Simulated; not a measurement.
# Two runs on Sn

System: Sn (P-1, 1 atom in the cell).
Method of run A: DFT PBEsol, scalar-relativistic, plane waves, PAW, no spin polarisation.

The structure derives from an entry of the Crystallography Open Database. Text and figures count atoms from 1; the logs count them from 0 in places.

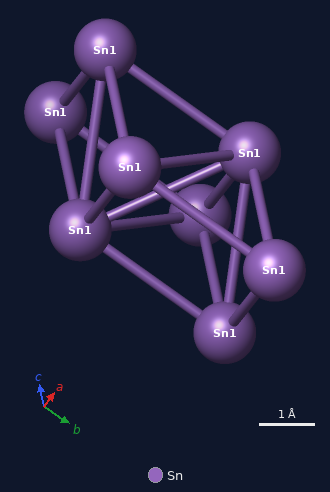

Fig. 1: The starting structure (ball-and-stick view of the reduced cell, seen at an oblique angle; atoms are numbered from 1 in the order of the input). An atom can appear more than once, as a periodic image.

### The input, run A
```yaml
crystal:
  lattice:
    - [-1.5988984045, 1.6022334851, 2.5023124966]
    - [1.6004135228, -1.6860189661, 2.5567582323]
    - [1.5925422298, 1.6796627914, -2.5557911614]
  atoms:
    - { symbol: Sn, position: [0.0, 0.0, 0.0] }
basis:
  ecutwfc: 420
kpoints:
  mp_grid: { grid: [14, 14, 14] }
hamiltonian:
  xc: pbesol
scf:
  occupations: { method: gaussian, width: 0.15 }
output:
  forces: true
  stress: true
  eigenvalues: true
relax:
  adjacent_minimum: "off"
  f_tol: 0.01
  max_steps: 80
  cell: { stress_tol: 0.1 }
```

Launched with:
```bash
dft run input.yaml --threads 2 --pin off --max-ram 5120MiB --backend cpu --events-out ev --progress --plain --runs-dir out
```

Hardware: 2 threads of AMD EPYC (Zen 5), 32 GiB of memory available, shared host.

### Output, shortened to warnings, some set-up lines, iterations and results (run A)
```
Basis set: ecut = 420 eV, 529 PW (Γ), exchange–correlation on 48×48×48 points (8 copies of the dense FFT grid, shifted against one another)
Symmetry: 2 space group operations
k-points: 1376 of 2744
Initial density: superposition of atomic densities (neutral atoms: chi_scale 0, normalization atom), corrected by the library's trained network
[...]
SCF iter   1: F=—  HF=-5949.754844 eV  |F-HF|=—  |Δ(HF+E_count)|=         —  Δρ=2.71e-3  dr2=1.06e-3  ethr=1.77e-3  ⟨swp⟩=5.0  Hψ=88662  notcnv=0
SCF iter   2: F=—  HF=-5949.753845 eV  |F-HF|=—  |Δ(HF+E_count)|=   9.99e-4  Δρ=1.51e-3  dr2=3.58e-4  ethr=7.59e-6  ⟨swp⟩=1.8  Hψ=27277  notcnv=0
SCF iter   3: F=—  HF=-5949.753723 eV  |F-HF|=—  |Δ(HF+E_count)|=   1.22e-4  Δρ=4.51e-4  dr2=3.99e-5  ethr=2.56e-6  ⟨swp⟩=2.0  Hψ=24563  notcnv=0
SCF iter   4: F=—  HF=-5949.753686 eV  |F-HF|=—  |Δ(HF+E_count)|=   3.65e-5  Δρ=4.17e-5  dr2=4.83e-7  ethr=2.85e-7  ⟨swp⟩=2.0  Hψ=24564  notcnv=0
SCF iter   5: F=—  HF=-5949.753686 eV  |F-HF|=—  |Δ(HF+E_count)|=   1.23e-7  Δρ=2.18e-5  dr2=1.18e-7  ethr=3.45e-9  ⟨swp⟩=1.4  Hψ=16844  notcnv=0
[... 62 lines ...]
SCF iter   2: F=—  HF=-5949.763659 eV  |F-HF|=—  |Δ(HF+E_count)|=   5.07e-7  Δρ=3.79e-5  dr2=4.92e-8  ethr=1.45e-9  ⟨swp⟩=2.5  Hψ=23695  notcnv=0
SCF iter   3: F=—  HF=-5949.763659 eV  |F-HF|=—  |Δ(HF+E_count)|=   1.38e-7  Δρ=2.46e-6  dr2=9.42e-10  ethr=3.51e-10  ⟨swp⟩=2.8  Hψ=24380  notcnv=0
SCF iter   4: F=-5949.763659 eV  HF=-5949.763659 eV  |F-HF|=3.46e-11  |Δ(HF+E_count)|=  3.17e-10  Δρ=6.35e-7  dr2=3.23e-11  ethr=1.00e-12  ⟨swp⟩=3.7  Hψ=64671  notcnv=0
SCF 12 converged in 4 iterations: F = -5949.763659 eV  dr2 = 3.23e-11
relax step  12: F+E_penalty+E_count = -5949.76365914 eV  Δ(F+E_penalty+E_count) = -7.601e-5 eV  max|allowed force component| = 0.000e0 eV/Å  Δτ_max = 0.0000 Å  P = -0.025 GPa …
basis re-selected at this cell: Δ(F+E_penalty+E_count) = -7.601e-5 eV, ΔP = -0.005 GPa vs the last step (what re-selecting the basis moved, of the pressure what is left beyond the Pulay correction that the steps carried, after the strain that the cell walked since its last selection, with what the …
SCF converged after 4 iterations
Free energy (F): -5949.763659 eV
Harris-Foulkes:  -5949.763659 eV  (|F-HF|=3.46e-11)
Internal energy: -5949.758863 eV  (E = F + TS)
E sigma→0 (E₀):  -5949.761261 eV
Entropy (-TS):   -0.004796 eV (-4.796 meV/atom)
Fermi energy:    11.159982 eV
--- Per-component energies (eV) ---
  E_band       = -76.676203
  E_kinetic    = 186.728050
  E_local      = -806.206813  (includes V_loc(G=0)·N_el)
  E_nonlocal   = -30.897028
  E_hartree    = 511.588927
  E_xc         = -379.913052
  E_vxc        = -97.600847  (∫ρ·V_xc dr)
  E_paw        = -4063.362504  (= ΣΔE_a)
  E_vpaw       = -351.877488  (= ΣTr[D̂ρ^β])
  E_aug_tail   = -0.000000  (compensation charges beyond the density's cutoff)
  E_ewald      = -1367.981282
  E_core_change = 0.284840  (= ΣΔE_core)
  E_smearing   = -0.004796  (= −TS)
  E_closure    = -0.000000  (closes the sum)
  Σ components = -5949.763659   (vs F -5949.763659, Δ=0.00e0)
--- Forces (eV/Å), atoms counted from 1 ---
  atom   1  Sn     0.00000000     0.00000000     0.00000000
  max |Σ_I F_I| component: 0.00e0 eV/Å
--- Stress (GPa, compression-positive) ---
       -0.021124       0.033957       0.002133
        0.033957      -0.030972      -0.000562
        0.002133      -0.000562      -0.021540
  P = ⅓ Tr σ = -0.0245 GPa (-0.245 kbar)
--- Relaxed structure (11 steps of the walk, 10 accepted, 1 SCFs on fresh bases) ---
  F+E_penalty+E_count = -5949.76365914 eV   max|allowed force component| = 0.000e0 eV/Å   (the final SCF, on the basis selected at the relaxed cell)
  cell:  # Å, volume = 26.4417 Å³
    - [-1.7491909335988656, 1.7467419850681802, 2.4714275667265273]
    - [1.7517460858648697, -1.7482027253437458, 2.468223618121861]
    - [1.5275466068481616, 1.5325329155978618, -2.470218796662251]
  atoms:
    - { symbol: Sn, position: [0.0, 0.0, 0.0] }
```

The input of run B differs as follows (lines with − go, lines with + come):
```diff
+  max_iter: 50
+  max_displacement: 2.0
```

How does run B compare with run A?

Both reach the same energy, so the change doesn't alter the result. The SCF takes 43 iterations over all geometry steps against 48.

### Output, shortened to warnings, some set-up lines, iterations and results (run B)
```
Basis set: ecut = 420 eV, 529 PW (Γ), exchange–correlation on 48×48×48 points (8 copies of the dense FFT grid, shifted against one another)
Symmetry: 2 space group operations
k-points: 1376 of 2744
Initial density: superposition of atomic densities (neutral atoms: chi_scale 0, normalization atom), corrected by the library's trained network
[...]
SCF iter   1: F=—  HF=-5949.754844 eV  |F-HF|=—  |Δ(HF+E_count)|=         —  Δρ=2.71e-3  dr2=1.06e-3  ethr=1.77e-3  ⟨swp⟩=5.0  Hψ=88662  notcnv=0
SCF iter   2: F=—  HF=-5949.753845 eV  |F-HF|=—  |Δ(HF+E_count)|=   9.99e-4  Δρ=1.51e-3  dr2=3.58e-4  ethr=7.59e-6  ⟨swp⟩=1.8  Hψ=27277  notcnv=0
SCF iter   3: F=—  HF=-5949.753723 eV  |F-HF|=—  |Δ(HF+E_count)|=   1.22e-4  Δρ=4.51e-4  dr2=3.99e-5  ethr=2.56e-6  ⟨swp⟩=2.0  Hψ=24563  notcnv=0
SCF iter   4: F=—  HF=-5949.753686 eV  |F-HF|=—  |Δ(HF+E_count)|=   3.65e-5  Δρ=4.17e-5  dr2=4.83e-7  ethr=2.85e-7  ⟨swp⟩=2.0  Hψ=24564  notcnv=0
SCF iter   5: F=—  HF=-5949.753686 eV  |F-HF|=—  |Δ(HF+E_count)|=   1.23e-7  Δρ=2.18e-5  dr2=1.18e-7  ethr=3.45e-9  ⟨swp⟩=1.4  Hψ=16844  notcnv=0
[... 55 lines ...]
SCF iter   2: F=—  HF=-5949.763663 eV  |F-HF|=—  |Δ(HF+E_count)|=   5.38e-7  Δρ=3.76e-5  dr2=4.86e-8  ethr=1.44e-9  ⟨swp⟩=2.5  Hψ=23698  notcnv=0
SCF iter   3: F=—  HF=-5949.763663 eV  |F-HF|=—  |Δ(HF+E_count)|=   1.34e-7  Δρ=2.43e-6  dr2=9.22e-10  ethr=3.47e-10  ⟨swp⟩=2.8  Hψ=24386  notcnv=0
SCF iter   4: F=-5949.763663 eV  HF=-5949.763663 eV  |F-HF|=3.91e-11  |Δ(HF+E_count)|=  3.21e-10  Δρ=6.31e-7  dr2=3.18e-11  ethr=1.00e-12  ⟨swp⟩=3.7  Hψ=64554  notcnv=0
SCF 11 converged in 4 iterations: F = -5949.763663 eV  dr2 = 3.18e-11
relax step  11: F+E_penalty+E_count = -5949.76366349 eV  Δ(F+E_penalty+E_count) = -7.062e-5 eV  max|allowed force component| = 0.000e0 eV/Å  Δτ_max = 0.0000 Å  P = -0.008 GPa …
basis re-selected at this cell: Δ(F+E_penalty+E_count) = -7.062e-5 eV, ΔP = -0.005 GPa vs the last step (what re-selecting the basis moved, of the pressure what is left beyond the Pulay correction that the steps carried, after the strain that the cell walked since its last selection, with what the …
SCF converged after 4 iterations
Free energy (F): -5949.763663 eV
Harris-Foulkes:  -5949.763663 eV  (|F-HF|=3.91e-11)
Internal energy: -5949.758830 eV  (E = F + TS)
E sigma→0 (E₀):  -5949.761247 eV
Entropy (-TS):   -0.004834 eV (-4.834 meV/atom)
Fermi energy:    11.166629 eV
--- Per-component energies (eV) ---
  E_band       = -76.626354
  E_kinetic    = 186.731717
  E_local      = -806.041846  (includes V_loc(G=0)·N_el)
  E_nonlocal   = -30.897094
  E_hartree    = 511.529975
  E_xc         = -379.915671
  E_vxc        = -97.604112  (∫ρ·V_xc dr)
  E_paw        = -4063.361062  (= ΣΔE_a)
  E_vpaw       = -351.875036  (= ΣTr[D̂ρ^β])
  E_aug_tail   = -0.000000  (compensation charges beyond the density's cutoff)
  E_ewald      = -1368.089688
  E_core_change = 0.284840  (= ΣΔE_core)
  E_smearing   = -0.004834  (= −TS)
  E_closure    = 0.000000  (closes the sum)
  Σ components = -5949.763663   (vs F -5949.763663, Δ=0.00e0)
--- Forces (eV/Å), atoms counted from 1 ---
  atom   1  Sn     0.00000000     0.00000000     0.00000000
  max |Σ_I F_I| component: 0.00e0 eV/Å
--- Stress (GPa, compression-positive) ---
       -0.023970      -0.018566       0.000565
       -0.018566       0.001764      -0.010802
        0.000565      -0.010802      -0.000642
  P = ⅓ Tr σ = -0.0076 GPa (-0.076 kbar)
--- Relaxed structure (10 steps of the walk, 9 accepted, 1 SCFs on fresh bases) ---
  F+E_penalty+E_count = -5949.76366349 eV   max|allowed force component| = 0.000e0 eV/Å   (the final SCF, on the basis selected at the relaxed cell)
  cell:  # Å, volume = 26.4355 Å³
    - [-1.7464453621577782, 1.743710156258783, 2.4716201687367]
    - [1.7488320153213144, -1.744399724873368, 2.4679221409364978]
    - [1.5304120793967786, 1.5341913293977647, -2.4699341914127895]
  atoms:
    - { symbol: Sn, position: [0.0, 0.0, 0.0] }
```

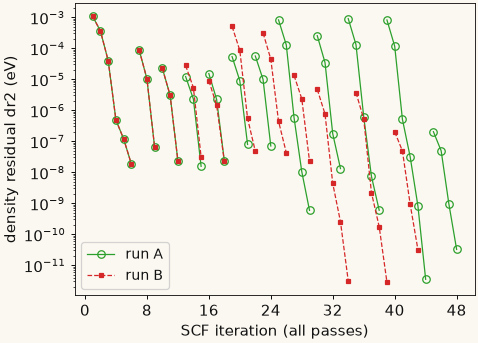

Fig. 2: Convergence of the two runs: density residual dr2 against the SCF iteration. A break in a curve parts two SCF passes. Run A takes 48 iterations in all, and run B takes 43.

### The two runs side by side

```tsv
quantity	run A	run B
outcome	converged	converged
free energy per atom (eV)	−5949.7637	−5949.7637
energy per atom, smearing taken to zero (eV)	−5949.7613	−5949.7612
gap on the mesh (eV)	0.00	0.00
pressure (GPa)	−0.02	−0.01
volume per atom (Å³)	26.44	26.44
largest force (eV/Å)	0.000	0.000
SCF iterations	48	43
irreducible k-points	1376	1376
wall time (shared host)	47 s	42 s
```

For run B: The input was spoiled on purpose: relaxation steps far too long (`relax.max_displacement`). It hardly changed the energy here: the run converged to that of the sound run within 1 meV per atom.
